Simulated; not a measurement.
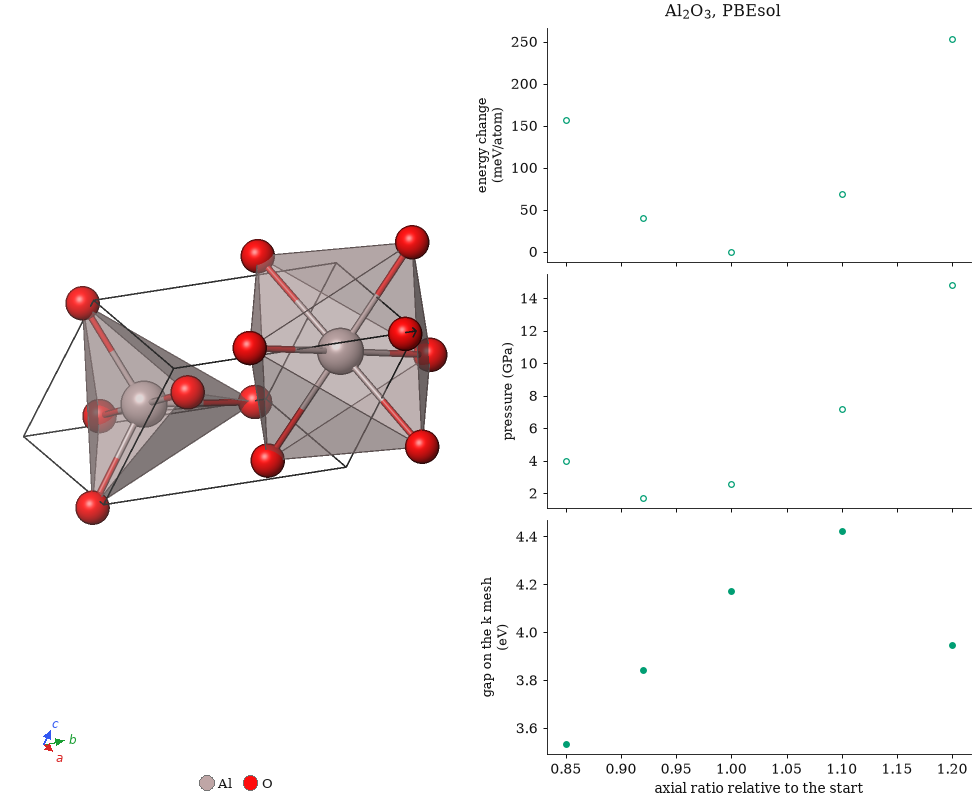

Computed with an electronic-structure code: deformation of a crystal at fixed volume, lengths along the axis scaled against those across it, fractional coordinates fixed, by plane-wave density functional theory with PAW datasets, free energies less that of the undisturbed cell, pressure positive in compression; scalar-relativistic. Level: PBEsol, no spin polarisation.

- wave cutoff: 420 eV
- k mesh: 12×12×12
- occupations: Gaussian
- smearing width: 0.05 eV
- k shift: (0, 0, 0) (mesh steps)
- start: as given
- path: axial
- axis direction: (0, 0, 1) (Cartesian unit vector)

Structure:
```
CELL_PARAMETERS angstrom
1.50084 0.86651 5.76671
-1.50084 0.86651 5.76671
0.00000 -1.73302 5.76671
ATOMIC_POSITIONS crystal
Al 0.80706 0.80706 0.80706
Al 0.30674 0.30674 0.30674
O 0.97183 0.97183 0.97183
O 0.41788 0.41788 0.41788
O 0.19349 0.19349 0.19349
```

**Figure.** Energy change, pressure and gap on the k mesh against relative axial ratio for Al₂O₃, space group R3m (No. 160). The cell is drawn beside the plot.

The energy change is 156 meV/atom at relative axial ratio 0.85 and 253 meV/atom at 1.20; the lowest computed point is at relative axial ratio 1.00 (0 meV/atom). The pressure goes from 4.0 GPa at relative axial ratio 0.85 to 14.8 GPa at 1.20, not monotonically, with a low of 1.7 GPa at 0.92. The gap on the k mesh stays open and runs from 3.534 eV at relative axial ratio 0.85 to 3.945 eV at 1.20, with its largest value, 4.423 eV, at 1.10.

Caveats: reference crystal is not relaxed; the atomic fractions, and in a volume scan the shape, are frozen while scaling, which makes layered, chain and framework solids too stiff.

Run times: 5 of the runs behind this (PBEsol single point; inputs of 5 atoms) needed 11 to 13 s of wall time each (median 12 s), on one thread (processor not recorded). The program was a development build.
